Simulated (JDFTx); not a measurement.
**CsBr: 7 runs along one coordinate**

System: CsBr (2 atoms in the cell).
Method: Kohn-Sham DFT of a periodic cell, PBEsol, PseudoDojo-SR-PBEsol-0.4.1-standard, no spin polarisation (JDFTx 1.7.0 (patched build)).

The 7 runs differ only in the geometry, by an even scaling of the cell at fixed fractional positions. The structure derives from a Materials Project entry.

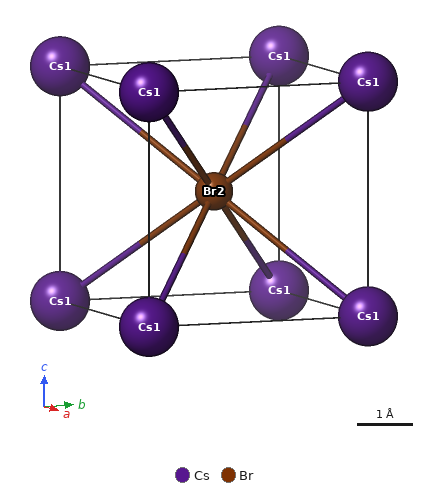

Figure 1. The structure of run 4 (ball-and-stick view of the cell of the calculation, seen slightly off an axis; atoms are numbered from 1 in the order of the input). An atom can appear more than once, as a periodic image.

**Input of run 4**
```
lattice \
    4.3256222200     0.0000000000     0.0000000000 \
    0.0000000000     4.3256222200     0.0000000000 \
    0.0000000000     0.0000000000     4.3256222200
latt-scale 1.889726124626 1.889726124626 1.889726124626
coords-type Lattice
ion Cs     0.0000000000     0.0000000000     0.0000000000 1
ion Br     0.5000000000     0.5000000000     0.5000000000 1

ion-species pseudo/Cs.upf
ion-species pseudo/Br.upf
elec-cutoff 25 200
elec-ex-corr gga-PBEsol
kpoint-folding 6 6 6
elec-smearing Fermi 0.0018374661
elec-n-bands 14
electronic-SCF nIterations 100 energyDiffThreshold 1e-09
electronic-minimize nIterations 30 energyDiffThreshold 1e-7
forces-output-coords Cartesian

dump-name run.$VAR
dump End Ecomponents EigStats BandEigs Kpoints Forces Stress
```

Command:
```bash
jdftx -c 2 -i CsBr.in -o CsBr.out
```

Lattice vectors (Å) and fractional positions of run 4:
```
   4.325622    0.000000    0.000000
   0.000000    4.325622    0.000000
   0.000000    0.000000    4.325622
Cs  0.000000  0.000000  0.000000
Br  0.500000  0.500000  0.500000
```

Run 3 differs from it as follows:
```diff
-    4.3256222200     0.0000000000     0.0000000000 \
-    0.0000000000     4.3256222200     0.0000000000 \
-    0.0000000000     0.0000000000     4.3256222200
+    4.2965903236     0.0000000000     0.0000000000 \
+    0.0000000000     4.2965903236     0.0000000000 \
+    0.0000000000     0.0000000000     4.2965903236
```

**Results, with one run withheld**

```tsv
run	volume per atom (Å³)	free energy per atom, from the lowest run given (meV)	pressure (GPa)	gap on the mesh (eV)
1	38.040	0.00	0.02	4.46
2	38.850	0.66	−0.29	4.38
3	39.659	?	?	?
4	40.468	6.33	−0.82	4.23
5	41.278	10.96	−1.03	4.16
6	42.087	16.61	−1.21	4.09
7	42.896	23.12	−1.37	4.03
```

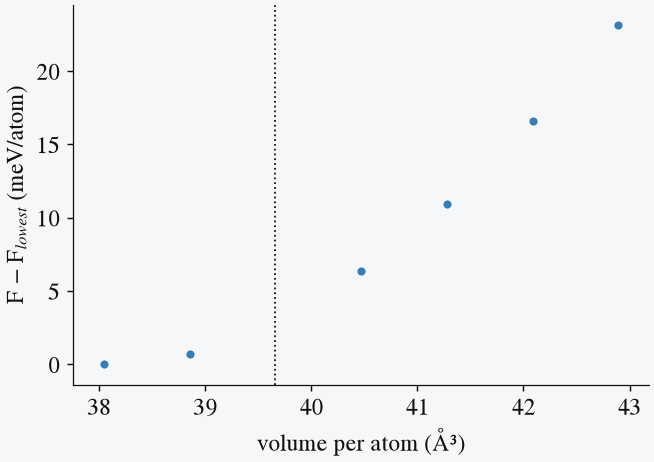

Figure 2. Free energy per atom of the runs given; the dotted line marks run 3.

What should run 3 give?

A cubic polynomial in V^(−2/3) (the Birch–Murnaghan form), fitted to the 6 runs given, misses them by at most 0.01 meV per atom. With x = V^(−2/3) − 0.08473 Å⁻², it reads F = 6.7209 − 3725.2 x + 5.0076e+05 x² + 4.1159e+06 x³ (meV per atom). At run 3 it gives 2.83 meV per atom, and the run itself gives 2.84. The slope of the fit gives a pressure −dF/dV of −0.57 GPa there, and the run prints −0.57 GPa. The fit has its minimum at 38.116 Å³ per atom, where V d²F/dV² gives 15.9 GPa: the bulk modulus at this level, since symmetry fixes the shape and the positions. The gap on the mesh goes, without turning, from 4.46 eV in run 1 to 4.03 eV in run 7; run 3 has 4.31 eV. These are gaps of this functional on this mesh, which can miss the band edges; they aren't the measured gap.

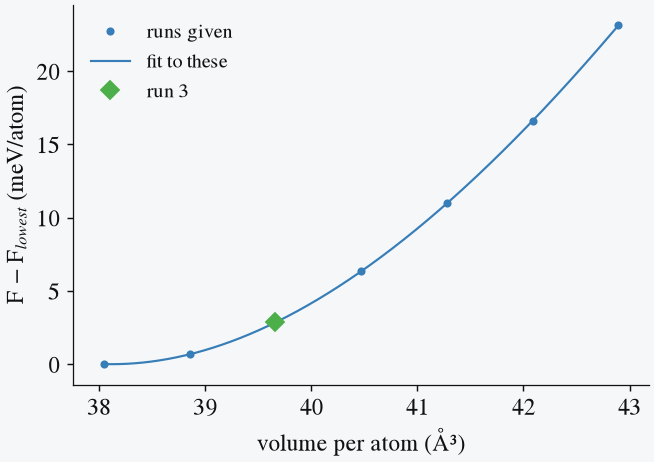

Figure 3. The fit and the withheld run.

**Some lines of the output (run 3)**
```
[...]
unit cell volume = 535.264
     Etot =      -34.1444283245990690
        F =      -34.1444283245990690
	HOMO-LUMO gap: +0.158354
	Optical gap  : +0.158354 at state 0 ( [ +0.000000 +0.000000 +0.000000 ] spin 0 )
```

Notes on the run: WARNING: large normalization error in atomic orbital 2s (integral: 0.963582).

Time and hardware: 7 timed runs behind this (PBEsol equation of state; inputs of 2 atoms) took 56 to 69 s of wall time each (median 60 s), on 2 threads of Intel Xeon Platinum 8488C (Sapphire Rapids). The hosts were shared with other jobs, which can slow a run.
